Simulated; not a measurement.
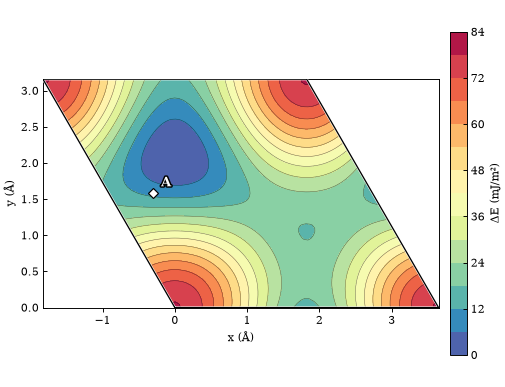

A bilayer of two ZrS₂ sheets (1T type) (6 atoms in the cell). 
- The upper layer of a bilayer is slid over the lower one; relaxed at each slide: nothing; the origin of the map has S4 above S3; the distance between the facing planes is held at 3.24 Å.
- Places are given modulo a cell vector. The map is drawn in real space over the plane of the slide.
- Grid: 6 × 6 points; 10 points were computed and 26 follow by symmetry.
- Energies are in mJ/m², from the lowest grid point.
- At a held distance the lowest stacking need not be the one that binds best once the distance relaxes.
- Theory: DFT PBE+D3(BJ), scalar-relativistic, plane waves, PAW. Settings: cutoff 420 eV, k-mesh 9×9×1, gaussian smearing 0.05 eV, no spin polarisation.

Drawn: filled contours, the outline of one cell of the plane, the point A. Between grid points the surface is interpolated.

Which way does the force act at A, and how strong is it?

Answer. A, at (1/6, 3/6) of the cell vectors, is not a stationary point. The computed force is 0.024 eV/Å in the plane, pointing up in the picture (components 0.004 and 0.024 eV/Å, for the cell of 11.53 Å², or 33 mJ/m² for each Å).

PAW datasets: the set soft_1.

Cost: the run behind this (6 atoms in its input) took 3.9 min of wall time on one thread of Intel Xeon Platinum 8259CL (Skylake/Cascade Lake). The command was `dft run input.yaml --threads 1 --pin off --max-ram 3072MiB --backend cpu --events-out ev --progress --plain --runs-dir out`. The host was shared, and the program was a development build.
